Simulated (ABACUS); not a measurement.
**Band-structure run, with input and output: K₂S**

K₂S (Fm-3m, 3 atoms in the cell), computed with Kohn-Sham DFT of a periodic cell, LDA, PseudoDojo NC SR 0.4.1 LDA stringent, no spin polarisation (ABACUS 3.10.1).

The structure derives from a Materials Project entry. It belongs to a series of runs on one base structure; here: bands on the converged density.

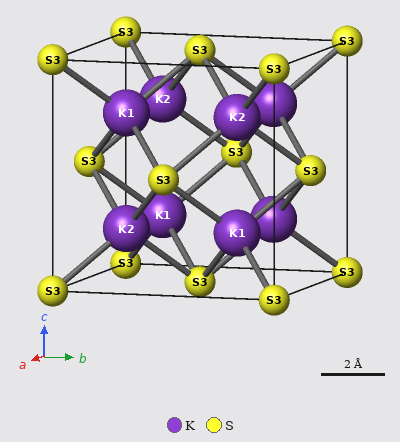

Figure 1. The structure (ball-and-stick view of the cell 4 times as large as that of the calculation, set on its symmetry axes, seen slightly off an axis; atoms are numbered from 1 in the order of the input). An atom can appear more than once, as a periodic image.

### Input file
```
INPUT_PARAMETERS
suffix              K2S
calculation         nscf
basis_type          pw
pseudo_dir          ./
symmetry            -1
dft_functional      pz
ecutwfc             73.0
pseudo_rcut         7
nspin               1
nbands              22
ks_solver           dav
smearing_method     fd
smearing_sigma      0.00367493
scf_thr             1e-08
scf_nmax            100
mixing_type         broyden
mixing_beta         0.7
init_chg            file
pw_diag_thr         1e-07
out_band            1
kpar                4
```

### File STRU
```
ATOMIC_SPECIES
K 39.0983 K.upf
S 32.0600 S.upf

LATTICE_CONSTANT
1.8897261246

LATTICE_VECTORS
0.0000000000 3.7069394613 3.7069394613
3.7069394613 0.0000000000 3.7069394613
3.7069394613 3.7069394613 0.0000000000

ATOMIC_POSITIONS
Direct

K
0.0
2
0.2500000000 0.2500000000 0.2500000000 1 1 1
0.7500000000 0.7500000000 0.7500000000 1 1 1

S
0.0
1
0.0000000000 0.0000000000 0.0000000000 1 1 1
```

### File KPT
```
K_POINTS
12
Line
0.00000000 0.00000000 0.00000000 10 // G
0.50000000 0.00000000 0.50000000 10 // X
0.50000000 0.25000000 0.75000000 10 // W
0.37500000 0.37500000 0.75000000 10 // K
0.00000000 0.00000000 0.00000000 10 // G
0.50000000 0.50000000 0.50000000 10 // L
0.62500000 0.25000000 0.62500000 10 // U
0.50000000 0.25000000 0.75000000 10 // W
0.50000000 0.50000000 0.50000000 10 // L
0.37500000 0.37500000 0.75000000 1 // K
0.62500000 0.25000000 0.62500000 10 // U
0.50000000 0.00000000 0.50000000 1 // X
```

Launched with:
```bash
OMP_NUM_THREADS=1 mpirun -np 4 abacus > log
```

### What the program printed
```
ABACUS v3.10.1

               Atomic-orbital Based Ab-initio Computation at UStc

 ------------------------------------------------------------------------------------

 READING GENERAL INFORMATION
                           global_out_dir = OUT.K2S/
                           global_in_card = INPUT
                               pseudo_dir = ./
                              orbital_dir =
                                    DSIZE = 4
                                    GSIZE = 1

 READING UNITCELL INFORMATION
                                    ntype = 2
                  lattice constant (Bohr) = 1.88973
              lattice constant (Angstrom) = 1

 READING ATOM TYPE 1
                               atom label = K
                      L=0, number of zeta = 1
                      L=1, number of zeta = 1
                      L=2, number of zeta = 1
             number of atom for this type = 2

 READING ATOM TYPE 2
                               atom label = S
                      L=0, number of zeta = 1
                      L=1, number of zeta = 1
                      L=2, number of zeta = 1
             number of atom for this type = 1

                        TOTAL ATOM NUMBER = 3
DIRECT COORDINATES
    atom                   x                   y                   z     mag                  vx                  vy                  vz
taud_K1            0.2500000000        0.2500000000        0.2500000000  0.0000        0.0000000000        0.0000000000        0.0000000000
taud_K2            0.7500000000        0.7500000000        0.7500000000  0.0000        0.0000000000        0.0000000000        0.0000000000
taud_S1            0.0000000000        0.0000000000        0.0000000000  0.0000        0.0000000000        0.0000000000        0.0000000000

                          Volume (Bohr^3) = 687.501
                             Volume (A^3) = 101.877

 Lattice vectors: (Cartesian coordinate: in unit of a_0)
                   +0            +3.70694            +3.70694
             +3.70694                  +0            +3.70694
             +3.70694            +3.70694                  +0
 Reciprocal vectors: (Cartesian coordinate: in unit of 2 pi/a_0)
            -0.134882           +0.134882           +0.134882
            +0.134882           -0.134882           +0.134882
            +0.134882           +0.134882           -0.134882
 The esolver type has been set to : ksdft_pw

                PAO radial cut off (Bohr) = 7

 Read in pseudopotential file is K.upf
                     pseudopotential type = NC
          exchange-correlation functional = SLAPWNOGXNOGC
                 nonlocal core correction = 1
                        valence electrons = 9
                                     lmax = 2
                           number of zeta = 3
                     number of projectors = 6
                           L of projector = 0
                           L of projector = 0
                           L of projector = 1
                           L of projector = 1
                           L of projector = 2
                           L of projector = 2
 XC functional updated to : pz
          exchange-correlation functional = PZ
                PAO radial cut off (Bohr) = 7

 Read in pseudopotential file is S.upf
                     pseudopotential type = NC
          exchange-correlation functional = SLAPWNOGXNOGC
                 nonlocal core correction = 1
                        valence electrons = 6
                                     lmax = 2
                           number of zeta = 2
                     number of projectors = 6
                           L of projector = 0
                           L of projector = 0
                           L of projector = 1
                           L of projector = 1
                           L of projector = 2
                           L of projector = 2
 XC functional updated to : pz
          exchange-correlation functional = PZ
     initial pseudo atomic orbital number = 14

 SETUP THE ELECTRONS NUMBER
             electron number of element K = 9
       total electron number of element K = 18
             electron number of element S = 6
       total electron number of element S = 6
            AUTOSET number of electrons:  = 24
                           occupied bands = 12
                                   NBANDS = 22
                                   NLOCAL = 27

%%%%%%%%%%%%%%%%%%%%%%%%%%%%%%%%%%%%%%%%%%%%%%%%%%%%%%%%%%%%%%%%%%%%%%%%%%%%%%%%%%%%%%%%%%%%%%%%%%%%%%%%%%
 Warning: the number of valence electrons in pseudopotential > 1 for K: [Ar] 4s1
 Pseudopotentials with additional electrons can yield (more) accurate outcomes, but may be less efficient.
 If you're confident that your chosen pseudopotential is appropriate, you can safely ignore this warning.
%%%%%%%%%%%%%%%%%%%%%%%%%%%%%%%%%%%%%%%%%%%%%%%%%%%%%%%%%%%%%%%%%%%%%%%%%%%%%%%%%%%%%%%%%%%%%%%%%%%%%%%%%%

 SETUP THE PLANE WAVE BASIS
 energy cutoff for charge/potential (unit:Ry) = 292
            fft grid for charge/potential = [ 54, 54, 54 ]
                        fft grid division = [ 1, 1, 1 ]
        big fft grid for charge/potential = [ 54, 54, 54 ]
                                     nbxx = 157464
                                     nrxx = 157464

 SETUP PLANE WAVES FOR CHARGE/POTENTIAL
                    number of plane waves = 57967
                         number of sticks = 1969

 PARALLEL PW FOR CHARGE/POTENTIAL
     PROC   COLUMNS(POT)             PW
        1           1969          57967
 --------------- sum -------------------
        1           1969          57967
                            number of |g| = 487
                                  max |g| = 26.3983
                                  min |g| = 0

----------- Double Check Mixing Parameters Begin ------------
mixing_type: broyden
mixing_beta: 0.7
mixing_gg0: 1
mixing_gg0_min: 0.1
mixing_ndim: 8
----------- Double Check Mixing Parameters End ------------

 SETUP K-POINTS
                                    nspin = 1
                                   nkstot = 102
K-POINTS DIRECT COORDINATES
 KPOINTS    DIRECT_X    DIRECT_Y    DIRECT_Z  WEIGHT
       1  0.00000000  0.00000000  0.00000000  1.0000
       2  0.05000000  0.00000000  0.05000000  1.0000
       3  0.10000000  0.00000000  0.10000000  1.0000
       4  0.15000000  0.00000000  0.15000000  1.0000
       5  0.20000000  0.00000000  0.20000000  1.0000
       6  0.25000000  0.00000000  0.25000000  1.0000
       7  0.30000000  0.00000000  0.30000000  1.0000
       8  0.35000000  0.00000000  0.35000000  1.0000
       9  0.40000000  0.00000000  0.40000000  1.0000
      10  0.45000000  0.00000000  0.45000000  1.0000
      11  0.50000000  0.00000000  0.50000000  1.0000
      12  0.50000000  0.02500000  0.52500000  1.0000
      13  0.50000000  0.05000000  0.55000000  1.0000
      14  0.50000000  0.07500000  0.57500000  1.0000
      15  0.50000000  0.10000000  0.60000000  1.0000
      16  0.50000000  0.12500000  0.62500000  1.0000
      17  0.50000000  0.15000000  0.65000000  1.0000
      18  0.50000000  0.17500000  0.67500000  1.0000
      19  0.50000000  0.20000000  0.70000000  1.0000
      20  0.50000000  0.22500000  0.72500000  1.0000
      21  0.50000000  0.25000000  0.75000000  1.0000
      22  0.48750000  0.26250000  0.75000000  1.0000
      23  0.47500000  0.27500000  0.75000000  1.0000
      24  0.46250000  0.28750000  0.75000000  1.0000
      25  0.45000000  0.30000000  0.75000000  1.0000
      26  0.43750000  0.31250000  0.75000000  1.0000
      27  0.42500000  0.32500000  0.75000000  1.0000
      28  0.41250000  0.33750000  0.75000000  1.0000
      29  0.40000000  0.35000000  0.75000000  1.0000
      30  0.38750000  0.36250000  0.75000000  1.0000
[... 72 further k points ...]

           k-point number in this process = 26
       minimum distributed K point number = 25

[... K-POINTS CARTESIAN COORDINATES: 26 rows ...]

[... K-POINTS DIRECT COORDINATES: 26 rows ...]

 SETUP PLANE WAVES FOR WAVE FUNCTIONS
     energy cutoff for wavefunc (unit:Ry) = 73
              fft grid for wave functions = [ 54, 54, 54 ]
                    number of plane waves = 8609
                         number of sticks = 559

 PARALLEL PW FOR WAVE FUNCTIONS
     PROC   COLUMNS(POT)             PW
        1            559           8609
 --------------- sum -------------------
        1            559           8609

 SETUP NONLOCAL PSEUDOPOTENTIALS IN PLANE WAVE BASIS
 K non-local projectors:
 projector 1 L=0
 projector 2 L=0
 projector 3 L=1
 projector 4 L=1
 projector 5 L=2
 projector 6 L=2
 S non-local projectors:
 projector 1 L=0
 projector 2 L=0
 projector 3 L=1
 projector 4 L=1
 projector 5 L=2
 projector 6 L=2
      TOTAL NUMBER OF NONLOCAL PROJECTORS = 54

 Init Non-Local PseudoPotential table :
 Init Non-Local-Pseudopotential done.

                                     npwx = 7295

 Make real space PAO into reciprocal space.
       max mesh points in Pseudopotential = 701
     dq(describe PAO in reciprocal space) = 0.01
                                    max q = 1030

 number of pseudo atomic orbitals for K is 3
WARNING: norm of atomic wavefunction # 2 of atomic type K is 0.999998, renormalized
WARNING: norm of atomic wavefunction # 3 of atomic type K is 0.930208, renormalized

 number of pseudo atomic orbitals for S is 2
WARNING: norm of atomic wavefunction # 1 of atomic type S is 0.999996, renormalized
WARNING: norm of atomic wavefunction # 2 of atomic type S is 0.999712, renormalized

 -------------------------------------------
 NONSELF-CONSISTENT
 -------------------------------------------
                                 init_chg = file
 try to read charge from file
 Read in the charge density: OUT.K2S//K2S-CHARGE-DENSITY.restart

 PW ALGORITHM --------------- ION=   1  ELEC=   1--------------------------------

 k(1/102) Iter steps (avg)=16 threshold=1e-07

 k(2/102) Iter steps (avg)=17 threshold=1e-07
 k(3/102) Iter steps (avg)=16 threshold=1e-07
 k(4/102) Iter steps (avg)=17 threshold=1e-07
 k(5/102) Iter steps (avg)=18 threshold=1e-07
 k(6/102) Iter steps (avg)=18 threshold=1e-07
 k(7/102) Iter steps (avg)=17 threshold=1e-07
 k(8/102) Iter steps (avg)=60 threshold=1e-07
 k(9/102) Iter steps (avg)=44 threshold=1e-07
 k(10/102) Iter steps (avg)=54 threshold=1e-07
 k(11/102) Iter steps (avg)=52 threshold=1e-07
 k(12/102) Iter steps (avg)=50 threshold=1e-07
 k(13/102) Iter steps (avg)=60 threshold=1e-07
 k(14/102) Iter steps (avg)=40 threshold=1e-07
 k(15/102) Iter steps (avg)=52 threshold=1e-07
 k(16/102) Iter steps (avg)=40 threshold=1e-07
 k(17/102) Iter steps (avg)=57 threshold=1e-07
 k(18/102) Iter steps (avg)=37 threshold=1e-07
 k(19/102) Iter steps (avg)=22 threshold=1e-07
 k(20/102) Iter steps (avg)=27 threshold=1e-07
 k(21/102) Iter steps (avg)=29 threshold=1e-07
 k(22/102) Iter steps (avg)=23 threshold=1e-07
 k(23/102) Iter steps (avg)=26 threshold=1e-07
 k(24/102) Iter steps (avg)=32 threshold=1e-07
 k(25/102) Iter steps (avg)=32 threshold=1e-07
 k(26/102) Iter steps (avg)=32 threshold=1e-07
[... levels at 26 k points of this process ...]

 Density error is 0.00000000000
                          Error Threshold = 1.00000000000e-07
----------------------------------------------------------
     Energy           Rydberg                 eV
----------------------------------------------------------
 E_KohnSham     -142.0337372570      -1932.4681349303
 E_KS(sigma->0) -142.0337372570      -1932.4681349301
 E_Harris       -142.0337372570      -1932.4681349303
 E_band         -16.9098554257       -230.0703861461
 E_one_elec     -54.7714304615       -745.2035418867
 E_Hartree      33.7472178722        459.1544547096
 E_xc           -31.2493837638       -425.1696781759
 E_Ewald        -89.7601409040       -1221.2493695768
 E_entropy(-TS) -0.0000000000        -0.0000000005
 E_descf        0.0000000000         0.0000000000
 E_exx          0.0000000000         0.0000000000
 E_Fermi        0.2549917546         3.4693408051
----------------------------------------------------------

 charge density convergence is achieved
 final etot is -1932.4681349 eV
 EFERMI = 3.4693408051 eV

 STATE ENERGY(eV) AND OCCUPATIONS    NSPIN == 1
 1/26 kpoint (Cartesian) = 0.0000 0.0000 0.0000 (7239 pws)
       1       -26.5183      0.0196078
       2       -26.4312      0.0196078
       3       -10.3136      0.0196078
       4       -10.3136      0.0196078
       5       -10.3136      0.0196078
       6       -10.0636      0.0196078
       7       -10.0636      0.0196078
       8       -10.0636      0.0196078
       9       -7.22608      0.0196078
      10        2.13991      0.0196078
      11        2.13991      0.0196078
      12        2.13991      0.0196078
      13        4.44212    6.96648e-11
      14        7.61671    1.85717e-38
      15        7.61671    1.85717e-38
      16        9.61739    7.78277e-56
      17        9.61739    7.78277e-56
      18        9.61739    7.78276e-56
      19        10.4986    1.72762e-63
      20        10.4986    1.72762e-63
      21        10.4986    1.72762e-63
      22        12.2862    5.13014e-79

 2/26 kpoint (Cartesian) = 0.0000 0.013488 0.0000 (7295 pws)
       1       -26.5175      0.0196078
       2       -26.4319      0.0196078
       3       -10.3152      0.0196078
       4       -10.3152      0.0196078
       5       -10.3060      0.0196078
       6       -10.0762      0.0196078
       7       -10.0626      0.0196078
       8       -10.0626      0.0196078
       9       -7.21859      0.0196078
      10        2.10620      0.0196078
      11        2.14526      0.0196078
      12        2.14526      0.0196078
      13        4.52145    1.42546e-11
      14        7.60297    2.44423e-38
      15        7.63616    1.25868e-38
      16        9.58361    1.52938e-55
      17        9.61134    8.78371e-56
      18        9.61134    8.78370e-56
      19        10.3687    2.31993e-62
      20        10.5140    1.26908e-63
      21        10.5140    1.26908e-63
      22        12.2638    8.03175e-79

 3/26 kpoint (Cartesian) = 0.0000 0.026976 0.0000 (7259 pws)
       1       -26.5154      0.0196078
       2       -26.4339      0.0196078
       3       -10.3199      0.0196078
       4       -10.3199      0.0196078
       5       -10.2839      0.0196078
       6       -10.1125      0.0196078
       7       -10.0599      0.0196078
       8       -10.0599      0.0196078
       9       -7.19730      0.0196078
      10        2.01983      0.0196078
      11        2.16068      0.0196078
      12        2.16068      0.0196078
      13        4.74195    1.73237e-13
      14        7.54832    7.29147e-38
      15        7.69395    3.96247e-39
      16        9.52230    5.21329e-55
      17        9.59708    1.16823e-55
      18        9.59708    1.16823e-55
      19        10.0262    2.19119e-59
      20        10.5520    5.92966e-64
      21        10.5520    5.92964e-64
      22        12.2100    2.35443e-78

 4/26 kpoint (Cartesian) = 0.0000 0.040465 0.0000 (7251 pws)
       1       -26.5120      0.0196078
       2       -26.4369      0.0196078
       3       -10.3271      0.0196078
       4       -10.3271      0.0196078
       5       -10.2493      0.0196078
       6       -10.1678      0.0196078
       7       -10.0556      0.0196078
       8       -10.0556      0.0196078
       9       -7.16533      0.0196078
      10        1.91060      0.0196078
      11        2.18444      0.0196078
      12        2.18444      0.0196078
      13        5.06404    2.76105e-16
      14        7.42978    7.80765e-37
      15        7.78829    6.00465e-40
      16        9.51453    6.08980e-55
      17        9.56830    2.07728e-55
      18        9.58316    1.54334e-55
      19        9.58316    1.54332e-55
      20        10.5914    2.69786e-64
      21        10.5914    2.69785e-64
      22        12.1587    6.56611e-78

 5/26 kpoint (Cartesian) = 0.0000 0.053953 0.0000 (7271 pws)
       1       -26.5077      0.0196078
       2       -26.4408      0.0196078
       3       -10.3363      0.0196078
       4       -10.3363      0.0196078
       5       -10.2355      0.0196078
       6       -10.2052      0.0196078
       7       -10.0502      0.0196078
       8       -10.0502      0.0196078
       9       -7.12694      0.0196078
      10        1.80335      0.0196078
      11        2.21389      0.0196078
      12        2.21389      0.0196078
      13        5.43819    1.55332e-19
      14        7.26049    2.30643e-35
      15        7.91585    4.68336e-41
      16        9.07808    3.76294e-51
      17        9.57753    1.72721e-55
      18        9.57753    1.72720e-55
      19        9.60818    9.35648e-56
      20        10.6066    1.98915e-64
      21        10.6066    1.98915e-64
      22        12.1498    7.85653e-78

 6/26 kpoint (Cartesian) = 0.0000 0.067441 0.0000 (7283 pws)
       1       -26.5030      0.0196078
       2       -26.4450      0.0196078
       3       -10.3463      0.0196078
       4       -10.3463      0.0196078
       5       -10.3082      0.0196078
       6       -10.1558      0.0196078
       7       -10.0442      0.0196078
       8       -10.0442      0.0196078
       9       -7.08661      0.0196078
      10        1.71238      0.0196078
      11        2.24589      0.0196078
      12        2.24589      0.0196078
      13        5.78378    1.54688e-22
      14        7.12982    3.14694e-34
      15        8.07103    2.10211e-42
      16        8.60836    4.52308e-47
      17        9.58480    1.49353e-55
      18        9.58480    1.49353e-55
      19        9.78729    2.60253e-57
      20        10.5820    3.25624e-64
      21        10.5820    3.25624e-64
      22        12.2099    2.35851e-78

[... levels at 20 further k points ...]

 --------------------------------------------
 !FINAL_ETOT_IS -1932.468134930338 eV
 --------------------------------------------

 Output bands in file: OUT.K2S/BANDS_1.dat
```

### Standard output
```
ABACUS v3.10.1

               Atomic-orbital Based Ab-initio Computation at UStc

 dft_functional readin is: pz
 dft_functional in pseudopot file is: SLAPWNOGXNOGC
 Please make sure this is what you need
 dft_functional readin is: pz
 dft_functional in pseudopot file is: SLAPWNOGXNOGC
 Please make sure this is what you need

%%%%%%%%%%%%%%%%%%%%%%%%%%%%%%%%%%%%%%%%%%%%%%%%%%%%%%%%%%%%%%%%%%%%%%%%%%%%%%%%%%%%%%%%%%%%%%%%%%%%%%%%%
 Warning: the number of valence electrons in pseudopotential > 1 for K: [Ar] 4s1
 Pseudopotentials with additional electrons can yield (more) accurate outcomes, but may be less efficient.
 If you're confident that your chosen pseudopotential is appropriate, you can safely ignore this warning.
%%%%%%%%%%%%%%%%%%%%%%%%%%%%%%%%%%%%%%%%%%%%%%%%%%%%%%%%%%%%%%%%%%%%%%%%%%%%%%%%%%%%%%%%%%%%%%%%%%%%%%%%%

 UNIFORM GRID DIM        : 54 * 54 * 54
 UNIFORM GRID DIM(BIG)   : 54 * 54 * 54
 ---------------------------------------------------------
 ---------------------------------------------------------
 SPIN    KPOINTS         PROCESSORS  THREADS
 1       102             4           4
 ---------------------------------------------------------
 Use plane wave basis
 ---------------------------------------------------------
 ELEMENT NATOM       XC
 K       2
 S       1
 ---------------------------------------------------------
 Initial plane wave basis and FFT box
 ---------------------------------------------------------
 -------------------------------------------
 NONSELF-CONSISTENT :
 -------------------------------------------
 START CHARGE      : file
 ITER       ETOT/eV          EDIFF/eV         DRHO     TIME/s
 DA1     -1.93246813e+03   0.00000000e+00   0.0000e+00  25.70
```

### Key numbers

```tsv
quantity	value
outcome	converged
space group (tolerance 0.01 Å)	Fm-3m (225)
electrons treated	24
gap on the band path	2.10 eV
hardware	4 threads of Intel Xeon (Granite Rapids), 32 GiB of memory available, shared host
wall time	26 s (CPU time 1.7 min)
peak memory	0.72 GiB
```
